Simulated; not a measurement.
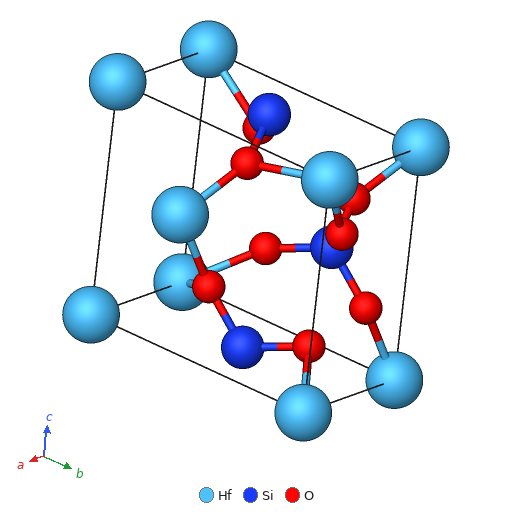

System: La on Hf in HfSiO₄. The picture shows the cell.

Structure:
```
CELL_PARAMETERS angstrom
-3.29100 3.29100 2.98310
3.29100 -3.29100 2.98310
3.29100 3.29100 -2.98310
ATOMIC_POSITIONS crystal
Hf 0.00000 0.00000 0.00000
Hf 0.75000 0.25000 0.50000
Si 0.25000 0.75000 0.50000
Si 0.50000 0.50000 0.00000
O 0.13330 0.31810 0.81520
O 0.06810 0.75290 0.68480
O 0.06810 0.38330 0.31520
O 0.50290 0.31810 0.18480
O 0.68190 0.49710 0.81520
O 0.61670 0.93190 0.68480
O 0.24710 0.93190 0.31520
O 0.68190 0.86670 0.18480
```

Calculation: plane-wave DFT with PAW datasets, no spin-orbit coupling: charge states of a defect in a supercell, each relaxed, energies with the Fermi level at the host's valence band top, point-charge and alignment terms added, levels over that top; states with a carrier in a band of the host get no energy and no level, and a charge is named only where none of them lies lower; host gap over the whole zone. Level: PBEsol.

- host atoms in supercell: 36
- wave cutoff: 420 eV
- k mesh: 2×2×2
- k shift: (0, 0, 0) (mesh steps)
- xc grid: 2
- gaussian smearing: 0.02 eV
- start displacement: 0 Å
- electrons started on: no chosen atoms
- host gap: 5.37 eV

Describe the result: the formation energy of each charge state against the Fermi level.

The stable charge changes at 0.89 eV (0/−1) above the valence band top. Of the charges run, the lowest is 0 at the valence band top, −1 at mid-gap and −1 at the conduction band bottom, 5.37 eV higher. With the Fermi level at mid-gap the formation energy is 2.4 eV against the elements' standard states.

| charge | formation energy with the Fermi level at the valence band top (eV) |
| --- | --- |
| 0 | 4.23 |
| −1 | 5.12 |

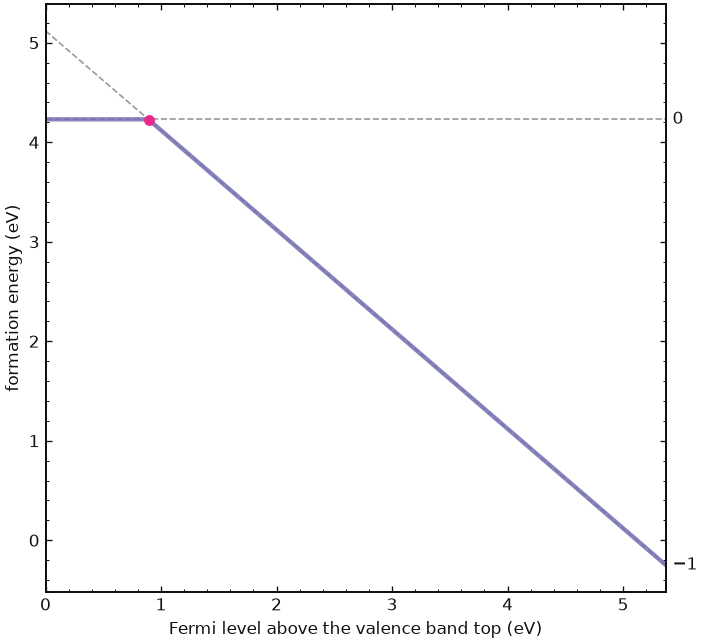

The thick line follows the lowest charge state; the axis spans the host's computed gap.

Keep in mind: no random start, atoms held to the supercell's symmetry; small supercell.

Wall times with 36 atoms in the input: PBEsol single point, 4.4 s; PBEsol relaxation (2 runs), 23 to 61 s each. They ran on 8 threads of Arm Neoverse V1. Launch command: `dft run input.yaml --threads 8 --pin off --max-ram 16384MiB --backend cpu --events-out ev --progress --plain --runs-dir out`. This isn't a like-for-like benchmark. The machines were shared, so the times are rough. The program was a development build.
